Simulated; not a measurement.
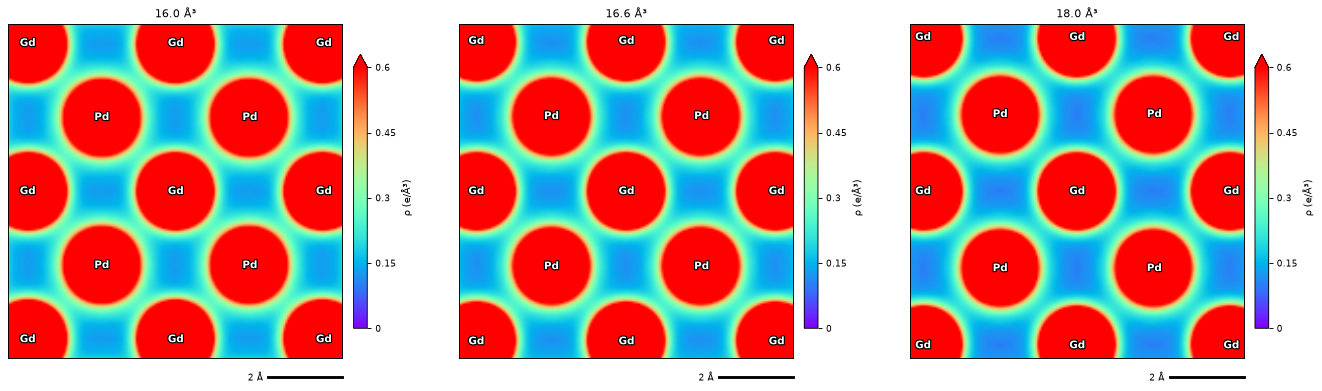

GdPd$_{3}$. The valence pseudo-density of cells scaled evenly to different volumes (given per atom above each panel), on the (010) plane of each (indices in the axes of the cell below), at one length scale and on one colour scale.

Spin-polarised.

The calculation used an electronic-structure code, Kohn-Sham DFT of a periodic cell, RPBE, built-in PAW.

Core electrons are frozen (PAW), and the valence fields are smoothed inside the atomic spheres.

The largest cell:

```xyz
4
Lattice="4.1600 0.0000 0.0000 0.0000 4.1600 0.0000 0.0000 0.0000 4.1600" Properties=species:S:1:pos:R:3 pbc="T T T"
Gd    0.0000    0.0000    0.0000
Pd    2.0800    2.0800    0.0000
Pd    2.0800    0.0000    2.0800
Pd    0.0000    2.0800    2.0800
```

| volume (Å³/atom) | Gd–Pd contact in the plane (Å) | ρ at its midpoint (e/Å³) | pressure (GPa) | largest moment (μB) | 
| --- | --- | --- | --- | --- |
| 15.96 | 2.826 | 0.264 | 22.1 | 6.91 | 
| 16.64 | 2.866 | 0.245 | 14.1 | 6.92 | 
| 17.32 | 2.904 | ? | ? | ? | 
| 18.00 | 2.942 | 0.213 | 2.6 | 6.94 | 

> What values belong in the row with question marks?

Over the known rows ln ρ falls by 1.85 per Å of Gd–Pd distance (a least-squares line), which gives 0.228 e/Å³ at 2.904 Å; the calculation gives 0.228 e/Å³. For the pressure, a straight line in volume between the neighbouring rows gives 8.3 GPa; the calculation gives 7.7, lower because pressure rises ever faster on compression. For the largest moment, a straight line in volume between the neighbouring rows gives 6.93 μB; the calculation gives 6.93.

Cost: 4 timed runs behind this (RPBE single point; inputs of 4 atoms) took 9.2 to 9.7 s of wall time each, on 2 threads of Arm Neoverse V1. Launch command: `dft run input.yaml --threads 2 --pin off --max-ram 5120MiB --backend cpu --events-out ev --progress --plain --runs-dir out`. The hosts were shared with other jobs. The program was a development build.
